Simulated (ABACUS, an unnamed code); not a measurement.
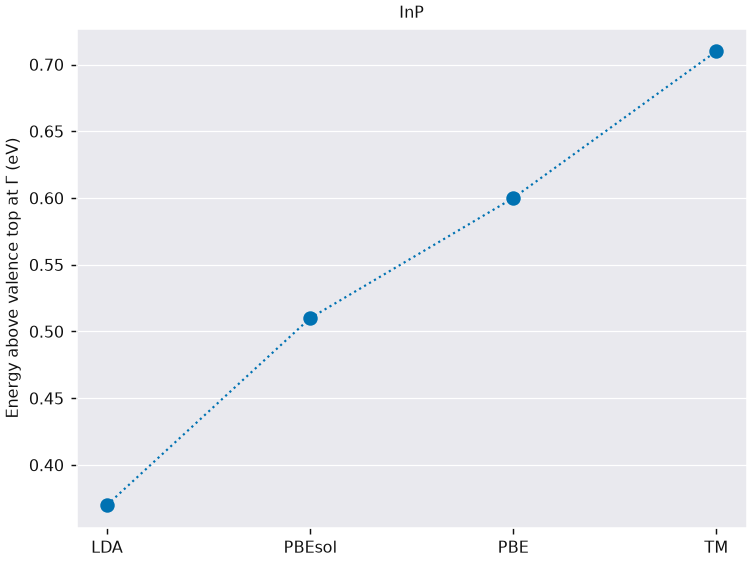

Lowest conduction level at Γ, counted from the valence-band top at Γ, by several methods on one cell of zincblende InP, space group F-43m, 2 atoms in the primitive cell, volume scaled by a factor 1.02; cubic a = 5.900 Å. All runs are without spin-orbit coupling and carry no moments.

Question: How do the methods rank at Γ?

Answer: From low to high: LDA 0.37, PBEsol 0.51, PBE 0.60, TM 0.71 eV. Too close to rank are PBEsol against PBE (different programs, potentials and cutoffs).

| method | program | Γ (eV) |
| --- | --- | --- |
| LDA | unnamed-code LAPW | 0.37 |
| PBEsol | unnamed-code LAPW | 0.51 |
| PBE | ABACUS | 0.60 |
| TM | ABACUS | 0.71 |

Settings. LDA: all-electron LAPW, 8×8×8 k mesh, Fermi-Dirac smearing of 0.05 eV (unnamed code). PBEsol: all-electron LAPW, 8×8×8 k mesh, Fermi-Dirac smearing of 0.05 eV (unnamed code). PBE: PseudoDojo NC SR 0.4.1 PBE standard, 8×8×8 k mesh, 966 eV cutoff, Fermi-Dirac smearing of 0.05 eV (ABACUS 3.10.1). TM: SG15 ONCV 1.2 PBE, 5×5×5 k mesh, 1116 eV cutoff, Fermi-Dirac smearing of 0.05 eV (ABACUS 3.10.1).

These are four of the 15 methods that were run on this cell. The runs come from different programs and meshes, which adds differences of its own. Spin-orbit coupling is left out, which matters for In. LDA, GGA and most meta-GGA functionals understate gaps. TM: the potentials were made for another functional.

Wall time of the runs with 2 atoms in the input: LDA single point in the unnamed code, 18 s on one thread; PBEsol single point in the unnamed code, 18 s on one thread. They ran on various Arm Neoverse and Intel Xeon processors. The hosts were shared, and the unnamed code was a development build.
